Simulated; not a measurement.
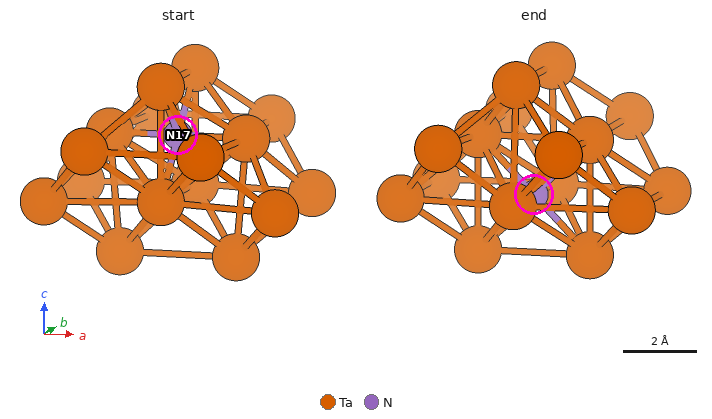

The two relaxed end points of a path for a defect cell of composition Ta16N (17 atoms in the cell). Style: ball-and-stick. Shown: the atoms within 3.8 Å of the middle of the path, slightly off an axis. The moving atom is ringed, with any periodic copies. Bonds to atoms that aren't drawn are left out.

Level of theory: DFT PBE, scalar-relativistic, plane waves, PAW.

The input:
```yaml
crystal:
  lattice:
    - [6.6381247865, 0.0, 0.0]
    - [0.0, 6.6381247865, 0.0]
    - [0.0, 0.0, 6.6381247865]
  atoms:
    - { symbol: Ta, position: [-0.0449875071, -5.961e-06, 3.5266e-06] }
    - { symbol: Ta, position: [0.5449736101, 2.3835e-06, 2.9681e-06] }
    - { symbol: Ta, position: [-0.0011069626, 0.5000046035, 1.9671e-06] }
    - { symbol: Ta, position: [-0.0010856501, -1.73959e-05, 0.4999985292] }
    - { symbol: Ta, position: [0.249995235, 0.2418507417, 0.2418463582] }
    - { symbol: Ta, position: [0.5010974417, 0.4999966447, -3.989e-07] }
    - { symbol: Ta, position: [0.5010886682, -2.3835e-06, 0.5000003989] }
    - { symbol: Ta, position: [0.7500107675, 0.2607599056, 0.2607673232] }
    - { symbol: Ta, position: [0.009012238, 0.5000051945, 0.4999968031] }
    - { symbol: Ta, position: [0.2500049769, 0.758156816, 0.241844772] }
    - { symbol: Ta, position: [0.2499951568, 0.241846732, 0.7581569189] }
    - { symbol: Ta, position: [0.4910193309, 0.5000080974, 0.4999976629] }
    - { symbol: Ta, position: [0.7499940235, 0.7392374548, 0.2607706244] }
    - { symbol: Ta, position: [0.7500153602, 0.2607666844, 0.7392346792] }
    - { symbol: Ta, position: [0.250004765, 0.7581515435, 0.7581533104] }
    - { symbol: Ta, position: [0.7499939424, 0.7392363439, 0.739237024] }
    - { symbol: "N", position: [0.2499907535, 2.8034e-06, 5.263e-07] }
basis:
  ecutwfc: 420
  xc_grid: 2
kpoints:
  mp_grid: { grid: [4, 4, 4], shift: [0.5, 0.5, 0.5] }
hamiltonian:
  xc: pbe
scf:
  occupations: { method: gaussian, width: 0.1 }
output:
  forces: true
neb:
  images: 5
  f_tol: 0.05
  max_iterations: 70
  order_check: false
  final_atoms:
    - { symbol: Ta, position: [0.0081515435, -4.765e-06, -0.0081533104] }
    - { symbol: Ta, position: [0.491846732, 4.8432e-06, -0.0081569189] }
    - { symbol: Ta, position: [-0.0107636561, 0.5000060576, 0.010762976] }
    - { symbol: Ta, position: [0.008156816, -4.9769e-06, 0.508155228] }
    - { symbol: Ta, position: [0.2499826041, 0.2510856501, 0.2500014708] }
    - { symbol: Ta, position: [0.5107666844, 0.4999846398, 0.0107653208] }
    - { symbol: Ta, position: [0.4918507417, 4.765e-06, 0.5081536418] }
    - { symbol: Ta, position: [0.7500051945, 0.240987762, 0.2500031969] }
    - { symbol: Ta, position: [-0.0107625452, 0.5000059765, 0.4892293756] }
    - { symbol: Ta, position: [0.2499976165, 0.7489113318, 0.2499996011] }
    - { symbol: Ta, position: [0.249994039, 0.2949875071, 0.7499964734] }
    - { symbol: Ta, position: [0.5107599056, 0.4999892325, 0.4892326768] }
    - { symbol: Ta, position: [0.7500080974, 0.7589806691, 0.2500023371] }
    - { symbol: Ta, position: [0.7500046035, 0.2511069626, 0.7499980329] }
    - { symbol: Ta, position: [0.2500023835, 0.7050263899, 0.7499970319] }
    - { symbol: Ta, position: [0.7499966447, 0.7489025583, 0.7500003989] }
    - { symbol: "N", position: [0.2500028034, 9.2465e-06, -0.2500005263] }
```

Command:
```bash
dft run input.yaml --threads 4 --pin off --max-ram 8192MiB --backend cpu --events-out ev --progress --plain --runs-dir out
```

**What barrier does the band find between them, and by what path?**

The barrier is about 1.03 eV in both directions, with image 3 at the top; the ends have the same energy. The N atom travels furthest, 1.66 Å from end to end, along −c, on a straight line. At the highest image its nearest neighbour (Ta) is 2.00 Å away, against 1.96 Å at the start, and the surrounding atoms stand up to 0.10 Å off the mean of their end positions. The band converged in 5 iterations, with a climbing image at the top.

Energies of the converged images:

```tsv
image	path (Å)	E (eV)
0	0.00	0.000
1	0.32	0.279
2	0.64	0.790
3	0.96	1.031
4	1.27	0.790
5	1.59	0.279
6	1.91	0.000
```

The geometry at the top of the path:

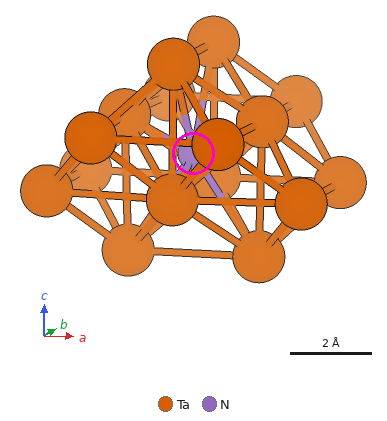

Limits of the set-up: the cell has an odd number of electrons but was run without spin polarisation; the periodic images lie only 6.6 Å apart, so the values are limited by the cell's size.

The run took 28 min on 4 threads of Arm Neoverse V1, on a shared host, peak memory 4.6 GiB.
